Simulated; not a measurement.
**Run report: TaN, single-point calculation (part 2 of 2)**

Continued. System: TaN (P6₃mc, 4 atoms in the cell). Method: DFT LDA+U+J, spin-orbit coupling, plane waves, PAW, U = 7 eV, J = 0.9 eV on Ta atom 1 d; U = 7 eV, J = 0.9 eV on Ta atom 2 d; cutoff 420 eV, 7×7×4 k-mesh, Gaussian smearing of 0.05 eV. The structure derives from an entry of the Crystallography Open Database. It belongs to a series of runs on one base structure; here: natural orbitals of the symmetric run, filled by rank.

### The program's output, continued
```
WARN: hamiltonian.hubbard: on 2 of 2 specified blocks the occupation matrix of this SCF's result fails the test of the specified filling. At site 0 (sites count from 0 in the list of atoms of the cell that this SCF solves) the least filled combination of the orbitals specified full has occupation 0.459, and the fullest combination of the orbitals specified empty has occupation 0.470; the filling counts as kept where the first is at least 0.75 and exceeds the second by more than 0.25. The same holds at site 1. The state of this SCF's result may not hold the specified filling, though these bounds can also misjudge a state that does. This warning does not say which state is lower in energy, or whether the specified filling is a self-consistent state at all; see hamiltonian.hubbard.sites[].starting_ns, Limitations, and scf.initial_density.shell_occupations in the input reference
SCF 1 converged in 46 iterations: F = -20141.158794 eV  dr2 = 4.53e-11
  greatest PAW one-centre occupation: 1.000 electrons in one spin orbital (limit 2), on the Ta atom at site 1 (counted from 0), in its partial waves of l = 0
SCF converged after 46 iterations
Magnetization: |M| = 0.1941 μB,  M = (+0.0969, +0.1682, -0.0000) μB
Absolute magnetization: 0.2256 μB (∫|m|, with the PAW one-centre terms)
  site 0: m = (+0.0157, +0.0272, +0.0000) μB, |m| = 0.0314 μB  (R = 0.76 Å)
  site 1: m = (+0.0157, +0.0272, -0.0000) μB, |m| = 0.0314 μB  (R = 0.76 Å)
  site 2: m = (-0.0019, -0.0033, +0.0000) μB, |m| = 0.0038 μB  (R = 0.76 Å)
  site 3: m = (-0.0019, -0.0033, -0.0000) μB, |m| = 0.0038 μB  (R = 0.76 Å)
Free energy (F): -20141.158794 eV
Harris-Foulkes:  -20141.158794 eV  (|F-HF|=4.40e-10)
Internal energy: -20141.157332 eV  (E = F + TS)
E sigma→0 (E₀):  -20141.158063 eV
Entropy (-TS):   -0.001462 eV (-0.365 meV/atom)
Fermi energy:    22.846642 eV
--- Per-component energies (eV) ---
  E_band       = -59.946635
  E_kinetic    = 1043.250498
  E_local      = -1359.762384  (includes V_loc(G=0)·N_el)
  E_nonlocal   = 141.270564
  E_hartree    = 486.921746
  E_xc         = -564.477492
  E_vxc        = -575.513323  (∫ρ·V_xc dr)
  E_hubbard    = 14.314863  (on-site DFT+U / exact-exchange correction)
  E_vhub       = 4.281573  (the Hubbard potential's part of the band-sum identity)
  E_paw        = -16581.060958  (= ΣΔE_a)
  E_vpaw       = -287.317576  (= ΣTr[D̂ρ^β])
  E_aug_tail   = 0.000586  (compensation charges beyond the density's cutoff)
  E_ewald      = -3322.312910
  E_core_change = 0.698156  (= ΣΔE_core)
  E_smearing   = -0.001462  (= −TS)
  E_closure    = 0.000000  (closes the sum)
  Σ components = -20141.158794   (vs F -20141.158794, Δ=0.00e0)
--- DFT+U+J on-site energies (Liechtenstein; fll double counting; per corrected site; eV) ---
  site 0 (l=d): U=7.0000  J=0.9000  Tr N=3.9915  E_int=47.158533  E_dc=40.001101  E_U=7.157431
  site 1 (l=d): U=7.0000  J=0.9000  Tr N=3.9915  E_int=47.158533  E_dc=40.001101  E_U=7.157431
--- Hubbard shell moments (per corrected site; Tr N, ν in electrons; μ in μ_B) ---
  shell 0: Tr N=3.9915  μ_S=(+0.0510, +0.0885, +0.0000)  μ_L=(+0.0004, +0.0007, -0.0000)  μ=(+0.0514, +0.0893, -0.0000)  ν=0.0911 along (+0.027, -0.015, +1.000)
  shell 1: Tr N=3.9915  μ_S=(+0.0510, +0.0885, -0.0000)  μ_L=(+0.0004, +0.0007, +0.0000)  μ=(+0.0514, +0.0893, +0.0000)  ν=0.0911 along (+0.027, -0.015, -1.000)
--- Specified on-site occupations, and those of the state reported ---
  electrons in the specified blocks: 4.2000 specified, 7.9830 found
  site 1 (l=d): largest change of an orbital's occupation 0.5121; electrons 2.1000 specified, 3.9915 found; spectral distance 1.2530
  site 0 (l=d): largest change of an orbital's occupation 0.5121; electrons 2.1000 specified, 3.9915 found; spectral distance 1.2530
--- Forces (eV/Å), atoms counted from 1 ---
  atom   1  Ta    -0.00081585     0.00047217     2.23253531
  atom   2  Ta     0.00081585    -0.00047217     2.23253531
  atom   3  N     -0.00867960     0.00498734    -2.23253922
  atom   4  N      0.00867960    -0.00498734    -2.23253922
  max |Σ_I F_I| component: 7.81e-6 eV/Å
--- Stress (GPa, compression-positive) ---
      129.880072      -0.038464       0.000000
       -0.038443     129.835747       0.000000
        0.000000       0.000000     112.228011
  P = ⅓ Tr σ = 123.9813 GPa (1239.813 kbar)
--- Band table (eV; the first three rows and the last of 147) ---
  k-point 0: bands = ["-45.9655", "-45.9320", "-45.8573", "-45.8225", "-19.1951", "-19.1734", "-18.8482", "-18.8286", "-11.2822", "-11.2467", "-10.3440", "-10.3434", "-10.1135", "-10.1109", "-10.0843", "-10.0505", "3.4419", "3.4575", "5.1877", "5.2123", "13.6796", "13.6834", "13.8117", "13.8246", "14.1006", "14.1434", "14.5464", "14.5635", "14.7275", "14.7283", "15.1901", "15.2106", "22.1649", "22.1702", "22.1998", "22.2946", "22.5828", "22.6595", "24.4497", "24.5339", "25.4071", "25.5844", "26.0246", "26.0355"]
  k-point 1: bands = ["-45.9510", "-45.9175", "-45.8735", "-45.8389", "-19.1435", "-19.1221", "-18.8982", "-18.8782", "-11.1300", "-11.0942", "-10.3099", "-10.3093", "-10.2915", "-10.2551", "-10.1418", "-10.1416", "3.8246", "3.8398", "5.0792", "5.1011", "13.6756", "13.7159", "13.7895", "13.7927", "13.9549", "13.9732", "14.0766", "14.1073", "14.5221", "14.5233", "14.7572", "14.7735", "22.7152", "22.8496", "22.9628", "22.9923", "23.1493", "23.2174", "24.8433", "24.9512", "25.4224", "25.5594", "25.9202", "25.9227"]
  k-point 2: bands = ["-45.9130", "-45.9130", "-45.8790", "-45.8790", "-19.0200", "-19.0200", "-18.9993", "-18.9993", "-10.7343", "-10.7343", "-10.6981", "-10.6981", "-10.2266", "-10.2266", "-10.2260", "-10.2260", "4.5940", "4.5940", "4.6107", "4.6107", "13.4293", "13.4293", "13.4723", "13.4723", "14.1097", "14.1097", "14.1120", "14.1120", "14.2655", "14.2655", "14.2808", "14.2808", "24.0510", "24.0510", "24.2061", "24.2061", "24.3911", "24.3911", "24.4256", "24.4256", "24.6016", "24.6016", "24.6467", "24.6467"]
  k-point 146: bands = ["-45.8789", "-45.8789", "-45.8443", "-45.8443", "-19.1388", "-19.1388", "-19.0924", "-19.0924", "-11.0613", "-11.0613", "-10.8973", "-10.8973", "-10.4707", "-10.4707", "-10.4150", "-10.4150", "5.2779", "5.2779", "5.5832", "5.5832", "12.9699", "12.9699", "13.0494", "13.0494", "14.5660", "14.5660", "14.6931", "14.6931", "15.2620", "15.2620", "15.4048", "15.4048", "22.7110", "22.7110", "22.9580", "22.9580", "23.5576", "23.5576", "23.9833", "23.9833", "25.7623", "25.7623", "25.9967", "25.9967"]
Occupation matrices written to [file]
--- Löwdin populations: 4 sites ---
  site symbol       q [e]
     0     Ta     12.3326
     1     Ta     12.3326
     2      N      5.5518
     3      N      5.5518
  spilling = 0.006420 (of n_electrons = 36.000000)
--- Occupation matrices: 2 shells (run DFT+U table (all-electron-ortho-atomic); ε = 1.53e-3) ---
  Ta0 d_5D: site group C3v (3m)
  Ta0 d_5D spinor Tr n = 3.9915  λ = 0.291 0.300 0.330 0.343 0.424 0.434 0.457 0.465 0.473 0.473  [xz 0.49 (E 0.95) E1/2(0.58) | yz 0.51 (E 0.95) E3/2(0.72) | yz 0.50 (E 0.91) E3/2(0.58) | xz 0.40 (E 0.89) E1/2(0.72) | z2 0.79 (T2 0.98) E1/2(0.99) | z2 0.76 (T2 0.99) E1/2(0.99) | yz 0.24 (T2 0.96) E1/2(0.98) | xz 0.26 (T2 0.94) E1/2(0.85) | 2× x2-y2 0.40 (T2 0.92) E3/2(0.91)]
  specified occupation → Ta0 d_5D spinor: matrix, ‖Δ‖_F = 1.2727, Tr Δ = -1.8915, displaced = 1.9673, d_λ = 1.2530; orbital distance = 1.5534
  Ta1 d_5D: site group C3v (3m)
  Ta1 d_5D spinor Tr n = 3.9915  λ = 0.291 0.300 0.330 0.343 0.424 0.434 0.457 0.465 0.473 0.473  [xz 0.49 (E 0.95) E1/2(0.58) | yz 0.51 (E 0.95) E3/2(0.72) | yz 0.50 (E 0.91) E3/2(0.58) | xz 0.40 (E 0.89) E1/2(0.72) | z2 0.79 (T2 0.98) E1/2(0.99) | z2 0.76 (T2 0.99) E1/2(0.99) | yz 0.24 (T2 0.96) E1/2(0.98) | xz 0.26 (T2 0.94) E1/2(0.85) | 2× x2-y2 0.40 (T2 0.92) E3/2(0.91)]
  specified occupation → Ta1 d_5D spinor: matrix, ‖Δ‖_F = 1.2727, Tr Δ = -1.8915, displaced = 1.9673, d_λ = 1.2530; orbital distance = 1.5534
  Tr n, λ and their labels are of the run-group-symmetrised matrices; stabiliser: 4 of 24 elements of G0×{1,Θ} (closed), max defect 9.6e-5 at τ = 3.3e-4
```

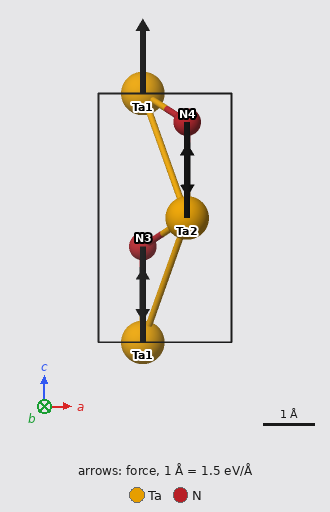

Fig. 1: Forces on the atoms as black arrows (ball-and-stick view of the cell of the calculation, along the b axis; atoms are numbered from 1 in the order of the input). The largest act on N3, N4 (2.23 eV/Å); Ta1, Ta2 (2.23 eV/Å). The geometry is not a stationary point of this energy.

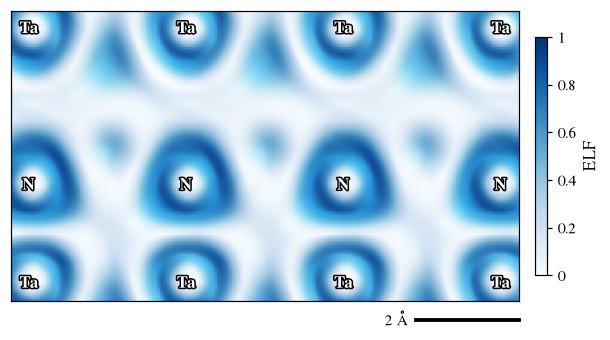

Fig. 2: Electron localisation function on the (010) plane of the calculation cell. The section cuts through Ta and N sites. Ta–Ta (3.05 Å): the ELF is about 0.45 at the midpoint (no shared electron pair). Ta–N (1.90 Å): the ELF peaks at about 0.80 in the valence shell of N, 0.6 Å from its nucleus, and drops to about 0.30 between the two atoms; no shared pair; the contact is polar. The strong features right at Ta lie inside the PAW spheres (semicore, d or f shells) and say nothing about bonding. The plotted fields are those of the smooth pseudo-waves, so they aren't physical inside the PAW spheres.

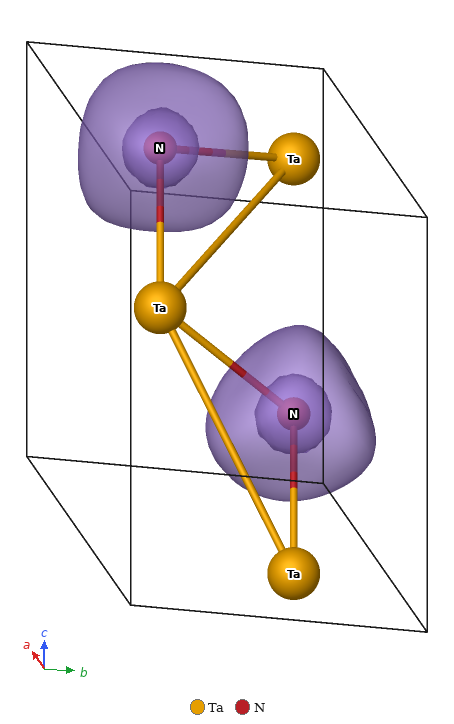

Fig. 3: Isosurface of the ELF at 0.6 (purple), seen at an oblique angle. Only the valence region is drawn (cores and ρ < 0.01 e/Å³ removed). Sticks mark near contacts. The outline is the calculation cell. Values along some short contacts: Ta–N (1.85 Å): the ELF peaks at about 0.80 in the valence shell of N, 0.6 Å from its nucleus, and drops to about 0.30 between the two atoms. Ta–Ta (3.03 Å): the ELF is about 0.40 at the midpoint; no localised pair between them.

This output came from the following input.

### Input file
```yaml
crystal:
  lattice:
    - [3.05000204, 0.0, 0.0]
    - [-1.52500102, 2.64137925, 0.0]
    - [0.0, 0.0, 4.94000153]
  atoms:
    - { symbol: Ta, position: [0.3333333333, 0.6666666667, 0.0], spin: 2.0, spin_axis: [0.707107, 0.707107, 0.0] }
    - { symbol: Ta, position: [0.6666666667, 0.3333333333, 0.5], spin: 2.0, spin_axis: [0.707107, 0.707107, 0.0] }
    - { symbol: "N", position: [0.3333333333, 0.6666666667, 0.385] }
    - { symbol: "N", position: [0.6666666667, 0.3333333333, 0.885] }
basis:
  ecutwfc: 420
  ecutrho_ratio: 4
kpoints:
  mp_grid: { grid: [7, 7, 4] }
hamiltonian:
  xc: lda
  hubbard:
    sites:
      - { site: 0, l: d, u: 7.0, j: 0.9, starting_ns: [{ occupation_matrix: s0 }] }
      - { site: 1, l: d, u: 7.0, j: 0.9, starting_ns: [{ occupation_matrix: s1 }] }
    occupation_matrices:
      s0:
        spinor_matrix:
          - [[0.04211, 0.0], [-0.02859, -0.03532], [0.00138, 0.03861], [-0.00089, -0.04186], [0.05881, 0.03531], [0.01564, -0.01564], [-0.04519, -0.00476], [0.02828, 0.02632], [-0.03022, -0.02897], [0.06655, -0.01662]]
          - [[-0.02859, 0.03532], [0.17186, 0.0], [-0.01069, -0.0016], [0.00301, -0.04623], [-0.2062, 0.04718], [0.00476, 0.04519], [0.10738, -0.10738], [-0.00869, 0.00642], [-0.03056, -0.03482], [-0.11244, 0.17917]]
          - [[0.00138, -0.03861], [-0.01069, 0.0016], [0.1714, 0.0], [-0.2097, -0.03908], [-0.00211, -0.04332], [-0.02632, -0.02828], [-0.00642, 0.00869], [0.10706, -0.10706], [-0.17592, 0.12064], [-0.03213, -0.02914]]
          - [[-0.00089, 0.04186], [0.00301, 0.04623], [-0.2097, 0.03908], [0.33876, 0.0], [0.01467, -0.01365], [0.02897, 0.03022], [0.03482, 0.03056], [-0.12064, 0.17592], [0.2254, -0.2254], [0.00072, -0.02003]]
          - [[0.05881, -0.03531], [-0.2062, -0.04718], [-0.00211, 0.04332], [0.01467, 0.01365], [0.32587, 0.0], [0.01662, -0.06655], [-0.17917, 0.11244], [0.02914, 0.03213], [0.02003, -0.00072], [0.21628, -0.21628]]
          - [[0.01564, 0.01564], [0.00476, -0.04519], [-0.02632, 0.02828], [0.02897, -0.03022], [0.01662, 0.06655], [0.04211, 0.0], [-0.02859, -0.03532], [0.00138, 0.03861], [-0.00089, -0.04186], [0.05881, 0.03531]]
          - [[-0.04519, 0.00476], [0.10738, 0.10738], [-0.00642, -0.00869], [0.03482, -0.03056], [-0.17917, -0.11244], [-0.02859, 0.03532], [0.17186, 0.0], [-0.01069, -0.0016], [0.00301, -0.04623], [-0.2062, 0.04718]]
          - [[0.02828, -0.02632], [-0.00869, -0.00642], [0.10706, 0.10706], [-0.12064, -0.17592], [0.02914, -0.03213], [0.00138, -0.03861], [-0.01069, 0.0016], [0.1714, 0.0], [-0.2097, -0.03908], [-0.00211, -0.04332]]
          - [[-0.03022, 0.02897], [-0.03056, 0.03482], [-0.17592, -0.12064], [0.2254, 0.2254], [0.02003, 0.00072], [-0.00089, 0.04186], [0.00301, 0.04623], [-0.2097, 0.03908], [0.33876, 0.0], [0.01467, -0.01365]]
          - [[0.06655, 0.01662], [-0.11244, -0.17917], [-0.03213, 0.02914], [0.00072, 0.02003], [0.21628, 0.21628], [0.05881, -0.03531], [-0.2062, -0.04718], [-0.00211, 0.04332], [0.01467, 0.01365], [0.32587, 0.0]]
      s1:
        spinor_matrix:
          - [[0.04211, 0.0], [0.02859, -0.03532], [-0.00138, 0.03861], [-0.00089, 0.04186], [0.05881, -0.03531], [0.01564, -0.01564], [-0.00476, -0.04519], [0.02632, 0.02828], [0.02897, 0.03022], [0.01662, -0.06655]]
          - [[0.02859, 0.03532], [0.17186, 0.0], [-0.01069, 0.0016], [-0.00301, -0.04623], [0.2062, 0.04718], [0.04519, 0.00476], [0.10738, -0.10738], [-0.00642, 0.00869], [-0.03482, -0.03056], [0.17917, -0.11244]]
          - [[-0.00138, -0.03861], [-0.01069, -0.0016], [0.1714, 0.0], [0.2097, -0.03908], [0.00211, -0.04332], [-0.02828, -0.02632], [-0.00869, 0.00642], [0.10706, -0.10706], [0.12064, -0.17592], [-0.02914, -0.03213]]
          - [[-0.00089, -0.04186], [-0.00301, 0.04623], [0.2097, 0.03908], [0.33876, 0.0], [0.01467, 0.01365], [-0.03022, -0.02897], [0.03056, 0.03482], [0.17592, -0.12064], [0.2254, -0.2254], [0.02003, -0.00072]]
          - [[0.05881, 0.03531], [0.2062, -0.04718], [0.00211, 0.04332], [0.01467, -0.01365], [0.32587, 0.0], [0.06655, -0.01662], [0.11244, -0.17917], [0.03213, 0.02914], [0.00072, -0.02003], [0.21628, -0.21628]]
          - [[0.01564, 0.01564], [0.04519, -0.00476], [-0.02828, 0.02632], [-0.03022, 0.02897], [0.06655, 0.01662], [0.04211, 0.0], [0.02859, -0.03532], [-0.00138, 0.03861], [-0.00089, 0.04186], [0.05881, -0.03531]]
          - [[-0.00476, 0.04519], [0.10738, 0.10738], [-0.00869, -0.00642], [0.03056, -0.03482], [0.11244, 0.17917], [0.02859, 0.03532], [0.17186, 0.0], [-0.01069, 0.0016], [-0.00301, -0.04623], [0.2062, 0.04718]]
          - [[0.02632, -0.02828], [-0.00642, -0.00869], [0.10706, 0.10706], [0.17592, 0.12064], [0.03213, -0.02914], [-0.00138, -0.03861], [-0.01069, -0.0016], [0.1714, 0.0], [0.2097, -0.03908], [0.00211, -0.04332]]
          - [[0.02897, -0.03022], [-0.03482, 0.03056], [0.12064, 0.17592], [0.2254, 0.2254], [0.00072, 0.02003], [-0.00089, -0.04186], [-0.00301, 0.04623], [0.2097, 0.03908], [0.33876, 0.0], [0.01467, 0.01365]]
          - [[0.01662, 0.06655], [0.17917, 0.11244], [-0.02914, 0.03213], [0.02003, 0.00072], [0.21628, 0.21628], [0.05881, 0.03531], [0.2062, -0.04718], [0.00211, 0.04332], [0.01467, -0.01365], [0.32587, 0.0]]
    ns_hold: { iters: 10 }
scf:
  occupations: { method: gaussian, width: 0.05 }
  lower_state_search: "off"
  max_iter: 150
output:
  forces: true
  stress: true
  eigenvalues: true
  populations: true
  hubbard: { sites: [{ site: 0, l: d }, { site: 1, l: d }] }
  write_density: true
  write_potential: true
  elf: true
  volumetric_format: npy
magnetization:
  noncollinear: true
  spin_orbit: true
```

Run as:
```bash
dft run input.yaml --threads 4 --pin off --max-ram 6144MiB --backend cpu --events-out ev --progress --plain --runs-dir out
```

### Results in brief

```tsv
quantity	value
outcome	converged
space group (tolerance 0.01 Å)	P6₃mc (186)
electrons treated	36
free energy	−20141.1588 eV
Fermi energy	22.847 eV
gap on the k-point mesh	none (metallic)
net moment of the cell	0.19 μB
integrated absolute moment	0.23 μB
pressure	123.98 GPa
largest force (length of the vector)	2.233 eV/Å
hardware	4 threads of Intel Xeon (Sapphire Rapids), 16 GiB of memory available, shared host
wall time	1.9 min (CPU time 7.5 min)
peak memory	1.1 GiB
```

### Notes

Warnings of the run: the typed occupations were not kept; the SCF threshold is looser than advised for the printed stress. The cell is under a pressure of 124 GPa at this level, so it is not at its volume of zero pressure.
